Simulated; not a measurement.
# SnO: one change and its effect

System: SnO (4 atoms in the cell).
Method of run A: Kohn-Sham DFT of a periodic cell, PBE, built-in PAW small core, no spin polarisation.

The structure derives from a Materials Project entry. Text and figures count atoms from 1; the logs count them from 0 in places.

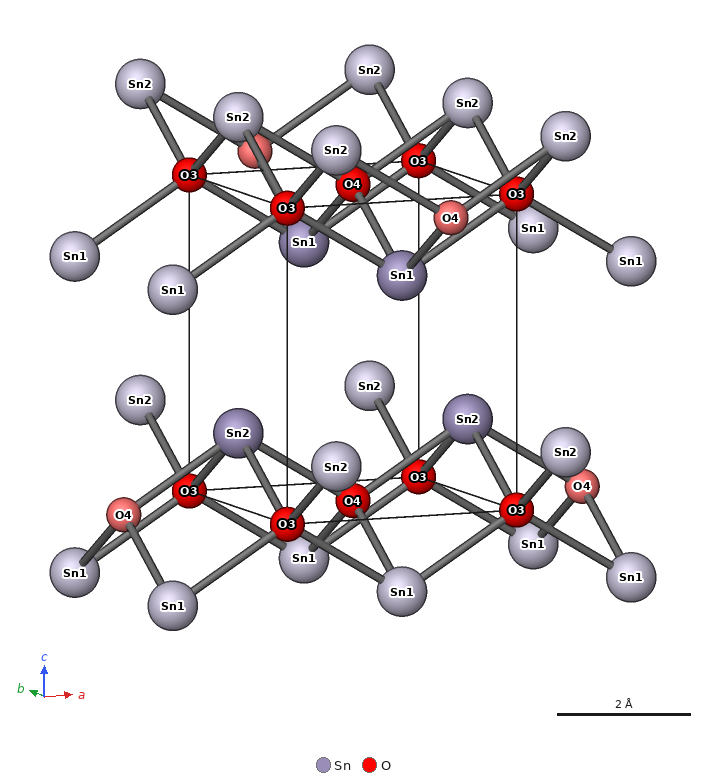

**Figure 1.** The structure as given in the input (ball-and-stick view of the cell of the calculation, seen slightly off an axis; neighbours outside the cell are drawn fainter; atoms are numbered from 1 in the order of the input).

Input, run A:
```yaml
crystal:
  lattice:
    - [3.7621524798, 0.0, 0.0]
    - [0.0, 3.7621524798, 0.0]
    - [0.0, 0.0, 4.8208658347]
  atoms:
    - { symbol: Sn, position: [0.5, 0.0, 0.76462614] }
    - { symbol: Sn, position: [0.0, 0.5, 0.23537386] }
    - { symbol: O, position: [0.0, 0.0, 0.0] }
    - { symbol: O, position: [0.5, 0.5, 0.0] }
hamiltonian:
  xc: pbe
  pseudopotentials: { kind: paw, core: small }
kpoints:
  mp_grid: { grid: [7, 7, 6] }
scf:
  occupations: { method: fermi_dirac, width: 0.05 }
output:
  forces: true
  stress: true
  eigenvalues: true
  write_density: true
  write_potential: true
  elf: true
  volumetric_format: npy
```

Command:
```bash
dft run input.yaml --threads 2 --pin off --max-ram 5120MiB --backend cpu --events-out ev --progress --plain --runs-dir out
```

Hardware: 2 threads of Intel Xeon @ 2.50GHz (Skylake/Cascade Lake), 189 GiB of memory available, shared host.

Output, shortened to warnings, some set-up lines, iterations and results (run A):
```
Warning: of Sn the run reads no dataset of the core that `hamiltonian.pseudopotentials.core` asks for: this build lists none beside the file that it uses, or the input names that file
Basis set: ecut = 420 eV, 1329 PW (Γ), exchange–correlation on 54×54×72 points (8 copies of the dense FFT grid, shifted against one another)
Symmetry: 16 space group operations
k-points: 40 of 294
Initial density: superposition of atomic densities (neutral atoms: chi_scale 0, normalization atom), corrected by the library's trained network
[...]
SCF iter   1: F=—  HF=-13183.267892 eV  |F-HF|=—  |Δ(HF+E_count)|=         —  Δρ=1.73e-3  dr2=1.42e-3  ethr=1.77e-3  ⟨swp⟩=6.0  Hψ=4402  notcnv=0
SCF iter   2: F=—  HF=-13183.267666 eV  |F-HF|=—  |Δ(HF+E_count)|=   2.26e-4  Δρ=1.02e-3  dr2=4.43e-4  ethr=3.54e-6  ⟨swp⟩=2.3  Hψ=2111  notcnv=0
SCF iter   3: F=—  HF=-13183.268014 eV  |F-HF|=—  |Δ(HF+E_count)|=   3.48e-4  Δρ=2.55e-4  dr2=3.63e-5  ethr=1.11e-6  ⟨swp⟩=2.9  Hψ=1766  notcnv=0
SCF iter   4: F=—  HF=-13183.268014 eV  |F-HF|=—  |Δ(HF+E_count)|=   4.53e-7  Δρ=8.86e-5  dr2=6.19e-6  ethr=9.07e-8  ⟨swp⟩=2.0  Hψ=1756  notcnv=0
SCF iter   5: F=—  HF=-13183.268018 eV  |F-HF|=—  |Δ(HF+E_count)|=   4.15e-6  Δρ=1.10e-4  dr2=7.22e-6  ethr=1.55e-8  ⟨swp⟩=2.0  Hψ=1761  notcnv=0
SCF iter   6: F=—  HF=-13183.268017 eV  |F-HF|=—  |Δ(HF+E_count)|=   1.75e-6  Δρ=1.89e-5  dr2=2.31e-7  ethr=1.55e-8  ⟨swp⟩=2.0  Hψ=1303  notcnv=0
SCF iter   7: F=-13183.268017 eV  HF=-13183.268017 eV  |F-HF|=2.20e-8  |Δ(HF+E_count)|=   1.29e-7  Δρ=6.84e-6  dr2=4.25e-8  ethr=2.50e-10  ⟨swp⟩=10.1  Hψ=7475  notcnv=0
SCF 1 converged in 7 iterations: F = -13183.268017 eV  dr2 = 4.25e-8
SCF converged after 7 iterations
Free energy (F): -13183.268017 eV
Harris-Foulkes:  -13183.268017 eV  (|F-HF|=2.20e-8)
Internal energy: -13183.267113 eV  (E = F + TS)
E sigma→0 (E₀):  -13183.267565 eV
Entropy (-TS):   -0.000904 eV (-0.226 meV/atom)
Fermi energy:    10.641554 eV
--- Per-component energies (eV) ---
  E_band       = -171.742118
  E_kinetic    = 727.445686
  E_local      = -2654.345368  (includes V_loc(G=0)·N_el)
  E_nonlocal   = 32.539136
  E_hartree    = 1443.987864
  E_xc         = -913.793421
  E_vxc        = -381.832308  (∫ρ·V_xc dr)
  E_paw        = -8590.106931  (= ΣΔE_a)
  E_vpaw       = -783.529859  (= ΣTr[D̂ρ^β])
  E_aug_tail   = 0.004875  (compensation charges beyond the density's cutoff)
  E_ewald      = -3228.998955
  E_smearing   = -0.000904  (= −TS)
  E_closure    = 0.000000  (closes the sum)
  Σ components = -13183.268017   (vs F -13183.268017, Δ=0.00e0)
--- Forces (eV/Å), atoms counted from 1 ---
  atom   1  Sn     0.00000000     0.00000000    -0.97824326
  atom   2  Sn     0.00000000     0.00000000     0.97824326
  atom   3  O      0.00000000     0.00000000     0.00000000
  atom   4  O      0.00000000     0.00000000     0.00000000
  max |Σ_I F_I| component: 0.00e0 eV/Å
--- Stress (GPa, compression-positive) ---
        8.715483       0.000000       0.000000
        0.000000       8.715483       0.000000
        0.000000       0.000000       6.659491
  P = ⅓ Tr σ = 8.0302 GPa (80.302 kbar)
```

Run B used a changed input.

The two runs side by side:

```csv
quantity,run A,run B
outcome,converged,converged
free energy per atom (eV),−3295.8170,−1185.2896
gap on the mesh (eV),0.22,0.21
pressure (GPa),8.03,8.11
largest force (eV/Å),0.978,0.950
SCF iterations,7,8
irreducible k-points,40,40
plane waves at Γ,1329,5125
wall time (shared host),6.3 s,18 s
```

What was changed in the input?

The change (lines with − go, lines with + come):
```diff
-  pseudopotentials: { kind: paw, core: small }
+  pseudopotentials: { kind: nc, source: spms }
```

The total energies belong to different models, so their difference says nothing on which is more stable or more accurate. The largest force goes from 0.978 to 0.950 eV/Å. The SCF takes 8 iterations against 7. The default cutoff goes from 420 to 1034 eV with the change. The plane waves at Γ go from 1329 to 5125. On the same kind of shared host run B took about 2.8 times as long. The two runs start from different initial densities, which also moves the count.

Output, shortened to warnings, some set-up lines, iterations and results (run B):
```
Basis set: ecut = 1034.032677347544 eV, 5125 PW (Γ), exchange–correlation on 80×80×108 points (8 copies of the dense FFT grid, shifted against one another)
Symmetry: 16 space group operations
k-points: 40 of 294
Initial density: superposition of atomic densities (chi_scale 0.1, normalization cell, long waves kept (reshape's long-wave potential 0.17 eV rms))
[...]
SCF iter   1: F=—  HF=-4741.961283 eV  |F-HF|=—  |Δ(HF+E_count)|=         —  Δρ=5.35e-2  dr2=2.82e0  ethr=3.10e-3  ⟨swp⟩=6.2  Hψ=4313  notcnv=0
SCF iter   2: F=—  HF=-4741.242392 eV  |F-HF|=—  |Δ(HF+E_count)|=   7.19e-1  Δρ=2.24e-2  dr2=4.12e-1  ethr=3.10e-3  ⟨swp⟩=2.2  Hψ=2228  notcnv=0
SCF iter   3: F=—  HF=-4741.164175 eV  |F-HF|=—  |Δ(HF+E_count)|=   7.82e-2  Δρ=1.23e-2  dr2=9.26e-2  ethr=1.03e-3  ⟨swp⟩=2.9  Hψ=1883  notcnv=0
SCF iter   4: F=—  HF=-4741.156006 eV  |F-HF|=—  |Δ(HF+E_count)|=   8.17e-3  Δρ=4.05e-3  dr2=1.23e-2  ethr=2.32e-4  ⟨swp⟩=2.5  Hψ=1414  notcnv=0
SCF iter   5: F=—  HF=-4741.158155 eV  |F-HF|=—  |Δ(HF+E_count)|=   2.15e-3  Δρ=8.58e-4  dr2=4.10e-4  ethr=3.07e-5  ⟨swp⟩=2.0  Hψ=1831  notcnv=0
SCF iter   6: F=—  HF=-4741.158745 eV  |F-HF|=—  |Δ(HF+E_count)|=   5.91e-4  Δρ=1.83e-4  dr2=1.96e-5  ethr=1.02e-6  ⟨swp⟩=2.0  Hψ=1314  notcnv=0
SCF iter   7: F=—  HF=-4741.158562 eV  |F-HF|=—  |Δ(HF+E_count)|=   1.83e-4  Δρ=2.95e-5  dr2=5.62e-7  ethr=4.89e-8  ⟨swp⟩=2.8  Hψ=1874  notcnv=0
SCF iter   8: F=-4741.158563 eV  HF=-4741.158563 eV  |F-HF|=2.24e-8  |Δ(HF+E_count)|=   1.21e-6  Δρ=6.20e-6  dr2=2.27e-8  ethr=2.50e-10  ⟨swp⟩=16.0  Hψ=10414  notcnv=0
SCF 1 converged in 8 iterations: F = -4741.158563 eV  dr2 = 2.27e-8
SCF converged after 8 iterations
Free energy (F): -4741.158563 eV
Harris-Foulkes:  -4741.158563 eV  (|F-HF|=2.24e-8)
Internal energy: -4741.157626 eV  (E = F + TS)
E sigma→0 (E₀):  -4741.158095 eV
Entropy (-TS):   -0.000937 eV (-0.234 meV/atom)
Fermi energy:    11.854179 eV
--- Per-component energies (eV) ---
  E_band       = -123.763599
  E_kinetic    = 2440.266838
  E_local      = -2993.863677  (includes V_loc(G=0)·N_el)
  E_nonlocal   = -808.929458
  E_hartree    = 1049.808077
  E_xc         = -1199.440450
  E_vxc        = -860.851435  (∫ρ·V_xc dr)
  E_ewald      = -3228.998955
  E_smearing   = -0.000937  (= −TS)
  E_closure    = 0.000000  (closes the sum)
  Σ components = -4741.158563   (vs F -4741.158563, Δ=0.00e0)
--- Forces (eV/Å), atoms counted from 1 ---
  atom   1  Sn     0.00000000     0.00000000    -0.94997205
  atom   2  Sn     0.00000000     0.00000000     0.94997205
  atom   3  O      0.00000000     0.00000000     0.00000000
  atom   4  O     -0.00000000     0.00000000    -0.00000000
  max |Σ_I F_I| component: 0.00e0 eV/Å
--- Stress (GPa, compression-positive) ---
        8.912754       0.000000       0.000000
        0.000000       8.912754       0.000000
        0.000000       0.000000       6.514633
  P = ⅓ Tr σ = 8.1134 GPa (81.134 kbar)
```

For run A: The cell is under a pressure of 8.0 GPa at this level, so it is not at its volume of zero pressure. For run B: The cell is under a pressure of 8.1 GPa at this level, so it is not at its volume of zero pressure.
